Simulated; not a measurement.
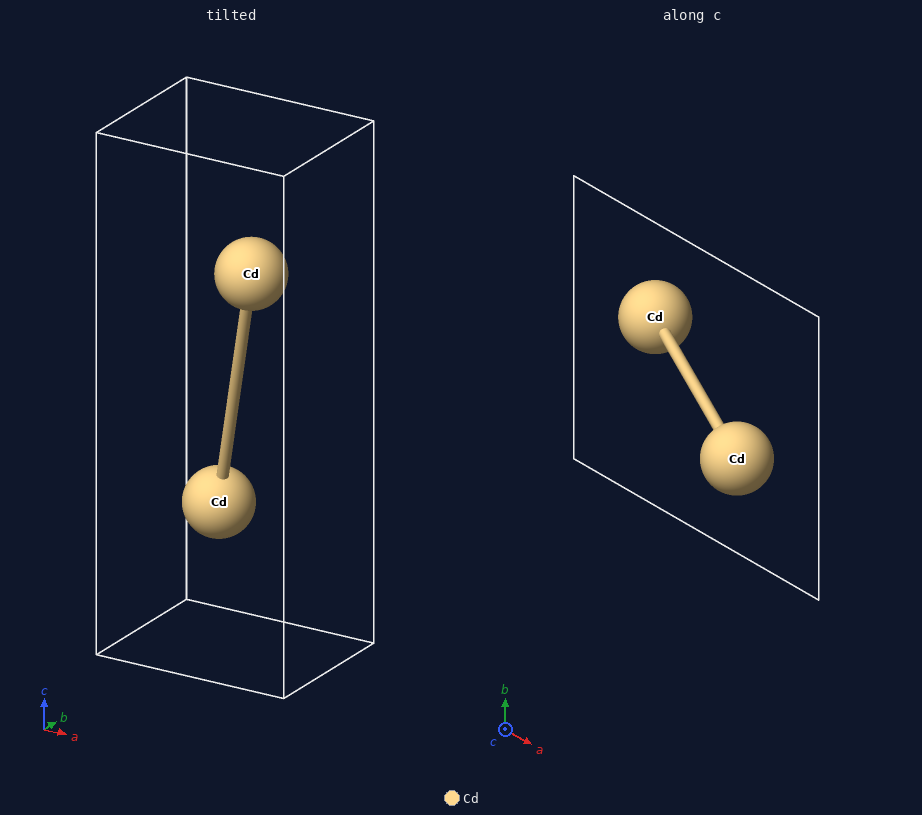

Cd, hexagonal close-packed (Mg type), space group P6₃/mmc (No. 194), a = 2.979 Å, b = 2.979 Å, c = 5.618 Å, α = 90.00°, β = 90.00°, γ = 120.00°. We look at a ball-and-stick model of the crystal slightly off an axis and along the c axis. The conventional unit cell is drawn as a box. This one geometry was run with eight functionals. The cell is a structure as deposited in the Crystallography Open Database.

Alike in all runs: unnamed code; potentials built-in PAW; cutoff 420 eV; k mesh 6 × 6 × 3 on the run's cell of 2 atoms; occupations fermi-dirac, width 0.05 eV; no spin polarisation; no spin-orbit coupling. All runs are metallic.

```tsv
level	pressure (GPa)
LDA	-3.9
revPBE	5.1
PBEsol	?
PBE	3.2
PBE0	1.4
RPBE	5.8
HSE06	1.7
BLYP	8.6
```

Q: What does PBEsol give?

A: Pressure -1.2 GPa. That is between LDA and PBE0 in pressure.

Q: Order the levels by the equilibrium volume that these pressures point to, smallest first.

A: LDA (-3.9 GPa), PBEsol (-1.2 GPa), PBE0 (1.4 GPa), HSE06 (1.7 GPa), PBE (3.2 GPa), revPBE (5.1 GPa), RPBE (5.8 GPa), BLYP (8.6 GPa). A higher pressure at one volume points to a larger equilibrium volume, as long as the bulk moduli are alike; rows a few tenths of a GPa apart can't be told apart.

Notes on single rows: PBE0 and HSE06: the k mesh is coarse (spacing up to 0.41 Å⁻¹), so the values aren't converged, least of all with exact exchange.

Caveat: the k mesh is coarse (spacing up to 0.41 Å⁻¹), so the values aren't converged; rows whose functional differs from that of their potentials carry a shift in pressure and volume, which can reorder them.

Time and hardware: 8 timed runs behind this (inputs of 2 atoms) took 1.5 to 19 s of wall time each (median 1.7 s), on 2 threads of Arm Neoverse V1. Launch command: `dft run input.yaml --threads 2 --pin off --max-ram 5632MiB --backend cpu --events-out ev --progress --plain --runs-dir out`. The hosts were shared with other jobs. The program was a development build.
